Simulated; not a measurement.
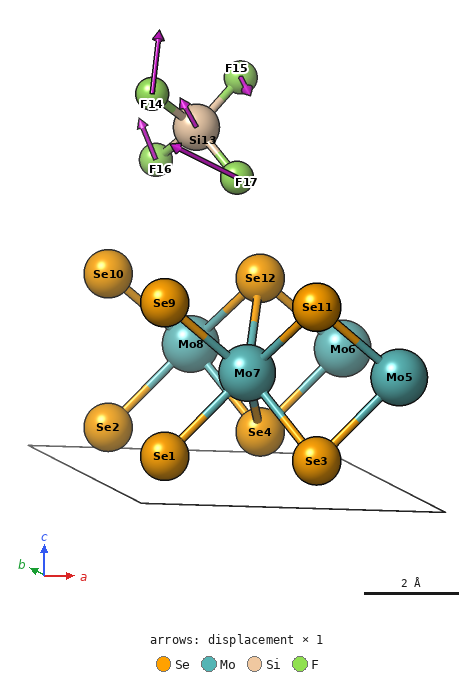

A constrained relaxation of a slab of composition SiMo4Se8F4 (cut from the R3m phase). The starting structure is drawn; purple arrows show the displacements, at their true length.

A ball-and-stick model of the cell of the calculation, outlined in the plane, without the vacuum (origin shifted), seen slightly off an axis.

Case: 1 SiF4 a cell, upright, over a bridge Se-Se site. The slab is the (0 0 1) face of MoSe2 with SiF4 on it. 4 atoms are held fixed.

Level of theory: DFT PBE+D3(BJ), scalar-relativistic, plane waves, PAW.

Input file:
```yaml
crystal:
  lattice:
    - [6.5653716393, 0.0, 0.0]
    - [-3.2826858196, 5.6857786249, 0.0]
    - [0.0, 0.0, 23.1544934548]
  atoms:
    - { symbol: Se, position: [0.6666666667, 0.3333333333, 0.345505291] }
    - { symbol: Se, position: [0.6666666667, 0.8333333333, 0.345505291] }
    - { symbol: Se, position: [0.1666666667, 0.3333333333, 0.345505291] }
    - { symbol: Se, position: [0.1666666667, 0.8333333333, 0.345505291] }
    - { symbol: Mo, position: [0.5, 0.5, 0.417844718] }
    - { symbol: Mo, position: [0.5, 0.0, 0.417844718] }
    - { symbol: Mo, position: [0.0, 0.5, 0.417844718] }
    - { symbol: Mo, position: [0.0, 0.0, 0.417844718] }
    - { symbol: Se, position: [0.6666666667, 0.3333333333, 0.4901880148] }
    - { symbol: Se, position: [0.6666666667, 0.8333333333, 0.4901880148] }
    - { symbol: Se, position: [0.1666666667, 0.3333333333, 0.4901880148] }
    - { symbol: Se, position: [0.1666666667, 0.8333333333, 0.4901880148] }
    - { symbol: Si, position: [0.9971533501, -0.0588018191, 0.6252114825] }
    - { symbol: F, position: [0.7865608047, -0.2338016042, 0.6643615508] }
    - { symbol: F, position: [1.2077458954, 0.1161979661, 0.6643615508] }
    - { symbol: F, position: [0.9166666667, 0.0833333333, 0.586065733] }
    - { symbol: F, position: [1.077649927, -0.2009446178, 0.586065733] }
basis:
  ecutwfc: 420
kpoints:
  mp_grid: { grid: [3, 3, 1] }
hamiltonian:
  xc: pbe
  dispersion: d3bj
scf:
  occupations: { method: gaussian, width: 0.05 }
output:
  forces: true
  eigenvalues: true
  write_density: true
  write_potential: true
  elf: true
  volumetric_format: npy
relax:
  adjacent_minimum: "off"
  f_tol: 0.04
  max_steps: 100
  constraints: [{ sites: [0, 1, 2, 3] }]
efield:
  axis: 3
  dipole_correction: true
  ramp_width: 0.04
```

Run as
```bash
dft run input.yaml --threads 4 --pin off --max-ram 12288MiB --backend cpu --events-out ev --progress --plain --runs-dir out
```

Question: What happened in the run?

Answer: Over 16 accepted moves (18 points after the start) the energy falls by 1.178 eV per cell of the calculation. The largest force component goes from 2.8 to 0.016 eV/Å. The line search rejected the trial step at point 11 of the run, counted from 0. 1 step only repeated the SCF at the same geometry. The forces were under the threshold at step 6, but the run went on from there. The largest move is that of F17, 1.75 Å at 61° to the normal (+c side). Largest moves by element: F 1.75 Å, Si 0.76 Å, Se 0.01 Å. Mo stays in place. The cell stays as it was. Some distances before and after: Se12–F17 2.278 → 3.683 Å, Si13–F14 1.570 → 1.577 Å.

Limits of the set-up: the periodic images lie only 6.6 Å apart, so the values are limited by the cell's size.

Time and hardware: a run of the PBE+D3(BJ) relaxation behind this (17 atoms in its input) took 8.3 min of wall time on 4 threads of Arm Neoverse V1, with a peak memory of 2.5 GiB. The host was shared with other jobs. The program was a development build.
